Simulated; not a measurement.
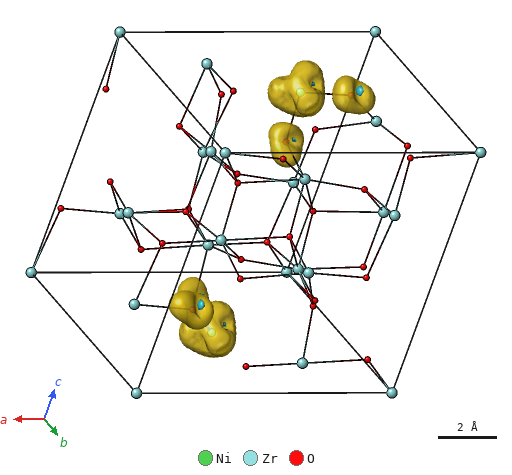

Figure. Zr$_{15}$NiO$_{32}$ (cell with a defect). Isosurfaces of the spin density at +0.03 (yellow) and −0.03 e/Å³ (cyan), seen at an oblique angle. Sticks mark near contacts.

Spin-polarised.

Computed with DFT PBE, scalar-relativistic, plane waves, PAW.

The density is the valence pseudo-density of a PAW calculation; it isn't the true density close to the nuclei.

```
Ni Zr O
1.0
     7.24200    0.00000   -5.28244
     0.00000    7.24200    5.28244
     0.00000   -7.24200    5.28244
Ni Zr O
1 15 32
Direct
  0.50000 0.50000 0.00000
  0.50000 0.26143 0.24501
  0.50000 0.74501 0.76143
  0.50000 0.00000 0.50000
  0.01642 0.25499 0.75499
  0.00000 0.50000 0.50000
  0.00000 0.00000 0.00000
  0.98358 0.73857 0.23857
  0.25682 0.76708 0.00664
  0.25682 0.50664 0.26708
  0.23957 0.98974 0.73292
  0.23957 0.23292 0.48974
  0.76043 0.49336 0.75017
  0.74318 0.74983 0.51026
  0.76043 0.25017 0.99336
  0.74318 0.01026 0.24983
  0.50000 0.81294 0.01666
  0.50000 0.51666 0.31294
  0.50000 0.04960 0.77904
  0.50000 0.27904 0.54960
  0.01844 0.52705 0.78950
  0.98156 0.77106 0.50861
  0.01844 0.28950 0.02705
  0.98156 0.00861 0.27106
  0.01964 0.78915 0.03279
  0.01964 0.53279 0.28915
  0.98036 0.01316 0.76951
  0.98036 0.26951 0.51316
  0.50000 0.52688 0.80672
  0.50000 0.78364 0.54167
  0.50000 0.30672 0.02688
  0.50000 0.04167 0.28364
  0.27055 0.72096 0.22096
  0.26245 0.47295 0.49139
  0.26245 0.99139 0.97295
  0.20372 0.18706 0.68706
  0.79628 0.48334 0.98334
  0.73755 0.71050 0.72894
  0.73755 0.22894 0.21050
  0.72945 0.95040 0.45040
  0.24365 0.73049 0.71085
  0.27984 0.47312 0.97312
  0.24197 0.95833 0.45833
  0.24365 0.21085 0.23049
  0.75635 0.46721 0.48684
  0.72016 0.69328 0.19328
  0.75803 0.21636 0.71636
  0.75635 0.98684 0.96721
```

### Where is the spin, and how is it ordered?

The spin density sits on Ni: +1.2 μB in one cell of 48 atoms, with smaller moments on other sites: O (up to +0.11 μB): a single local moment. The cell of the calculation (48 atoms) carries 2.0 μB of net spin moment.

Run time: a run of the PBE relaxation behind this (48 atoms in its input) needed 2.4 min (wall time) on 4 threads of Arm Neoverse V1, with a peak memory of 3 GiB. Command: `dft run input.yaml --threads 4 --pin off --max-ram 6144MiB --backend cpu --events-out ev --progress --plain --runs-dir out`. The host was shared with other jobs. The program was a development build.
